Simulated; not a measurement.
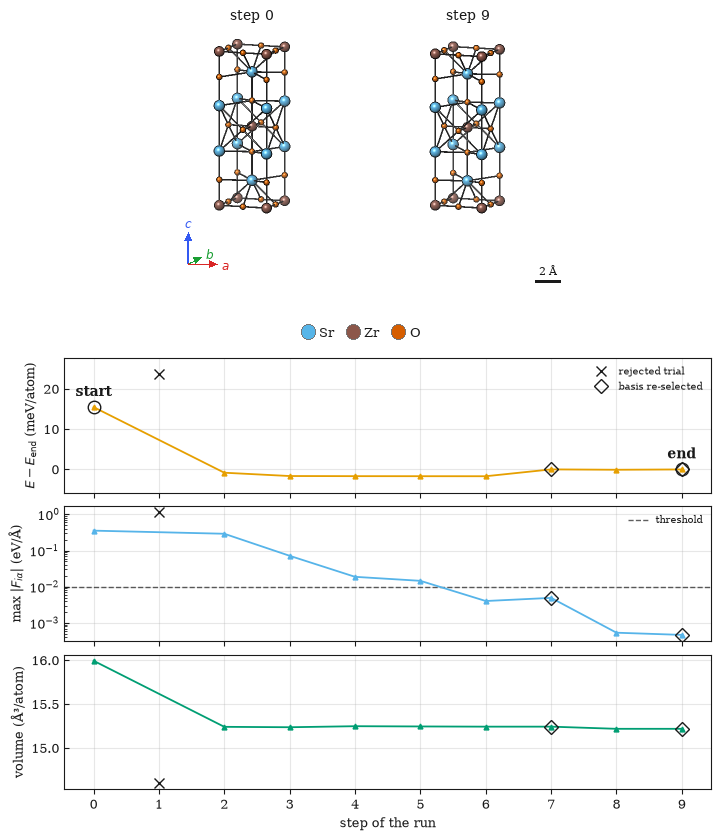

First and last geometry of a relaxation of crystalline Sr$_{2}$ZrO$_{4}$ (built on the database structure type), with the history of the run. A ball-and-stick model of the conventional cell (2 times the calculation's cell), seen slightly off an axis. Lengths and directions refer to the drawn axes.

All numbers below come from DFT, PBEsol, plane waves, PAW. (plane-wave cutoff 420 eV; k-point mesh 8 × 8 × 8; occupations fermi dirac; smearing width 0.03 eV; no spin polarisation; cell and atoms relaxed; force threshold 0.01 eV/Å; at most 120 steps)

**Did the run converge, and what did it change?**

It converged. After 6 accepted moves (9 points after the start) the energy has fallen by 15.5 meV per atom. Largest force component: 0.35 eV/Å at the start, 0.00047 eV/Å at the end. Pressure: −6.07 GPa at the start and −0.01 GPa at the end. The line search rejected the trial step at point 1 of the run, counted from 0. The SCF was repeated twice at an unchanged geometry on a basis and grid sized afresh for the cell, which shifted the energy by 1.7 meV per atom at most. The largest moves relative to the cell, 0.008 Å, are those of Sr atoms. By element the largest moves are Sr 0.008 Å, O 0.002 Å. Zr stays in place. The drawn cell changes as follows: a = b 4.175 → 4.105 Å (−1.7 %), c 12.846 → 12.646 Å (−1.6 %); the volume changes by −4.8 %. Near-neighbour distances that change, for instance: Sr–Zr 3.508 → 3.445 Å, O–Sr 2.819 → 2.767 Å, O–Sr 2.962 → 2.913 Å, O–Zr 2.088 → 2.052 Å. The space group stays I4/mmm (No. 139). The run took 45 s on 4 threads of Arm Neoverse V1 (shared host), peak memory 0.57 GiB.

```json
{"step": "0", "E − E(0), meV/atom": "0.00", "largest force component, eV/Å": "0.3546", "pressure, GPa": "-6.07", "volume, Å³/atom": "15.996", "note": ""}
{"step": "1", "E − E(0), meV/atom": "8.21", "largest force component, eV/Å": "1.1366", "pressure, GPa": "5.54", "volume, Å³/atom": "14.599", "note": "rejected"}
{"step": "2", "E − E(0), meV/atom": "-16.31", "largest force component, eV/Å": "0.2909", "pressure, GPa": "0.38", "volume, Å³/atom": "15.243", "note": ""}
{"step": "3", "E − E(0), meV/atom": "-17.13", "largest force component, eV/Å": "0.0716", "pressure, GPa": "0.01", "volume, Å³/atom": "15.238", "note": ""}
{"step": "4", "E − E(0), meV/atom": "-17.16", "largest force component, eV/Å": "0.0188", "pressure, GPa": "-0.03", "volume, Å³/atom": "15.250", "note": ""}
{"step": "5", "E − E(0), meV/atom": "-17.18", "largest force component, eV/Å": "0.0146", "pressure, GPa": "-0.01", "volume, Å³/atom": "15.247", "note": ""}
{"step": "6", "E − E(0), meV/atom": "-17.19", "largest force component, eV/Å": "0.0040", "pressure, GPa": "0.00", "volume, Å³/atom": "15.245", "note": ""}
{"step": "7", "E − E(0), meV/atom": "-15.48", "largest force component, eV/Å": "0.0049", "pressure, GPa": "-0.21", "volume, Å³/atom": "15.245", "note": "same geometry, new basis"}
{"step": "8", "E − E(0), meV/atom": "-15.57", "largest force component, eV/Å": "0.0005", "pressure, GPa": "0.00", "volume, Å³/atom": "15.220", "note": ""}
{"step": "9", "E − E(0), meV/atom": "-15.50", "largest force component, eV/Å": "0.0005", "pressure, GPa": "-0.01", "volume, Å³/atom": "15.220", "note": "same geometry, new basis"}
```
